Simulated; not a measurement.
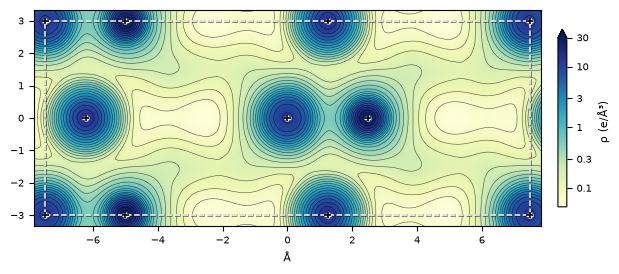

The valence pseudo-density on a plane through atoms (crosses mark nuclei in the plane).

Method: Kohn-Sham DFT of a periodic cell, PBEsol, built-in PAW.

Candidates:
A. EuAsPt, a = 4.23 Å, b = 4.23 Å, c = 14.95 Å, α = 90.00°, β = 90.00°, γ = 90.00°. Space group I4₁md; a structure from a database of computed crystals, not necessarily the ambient phase; computed pressure about −3 GPa in this cell; no Hubbard U on the f states and no spin–orbit coupling; spin-polarised.
B. Nb$_{3}$Sn, a = 5.28 Å, b = 5.28 Å, c = 5.28 Å, α = 90.00°, β = 90.00°, γ = 90.00°. Space group Pm-3n; computed pressure about −2 GPa in this cell.

Which system is this?

Candidate A: EuAsPt on the (110) plane of the conventional cell, which holds Pt, Eu and As. As–Pt (2.47 Å): the density is about 0.58 e/Å³ at the midpoint. Eu–As (3.23 Å): the density is about 0.14 e/Å³ at the midpoint.

Cost: of two timed runs behind this (PBEsol band structure; inputs of 6 to 8 atoms), the shorter took 8.4 s of wall time and the longer 6.6 min, on 2 to 4 threads of Arm Neoverse V1. The hosts were shared, and the program was a development build.
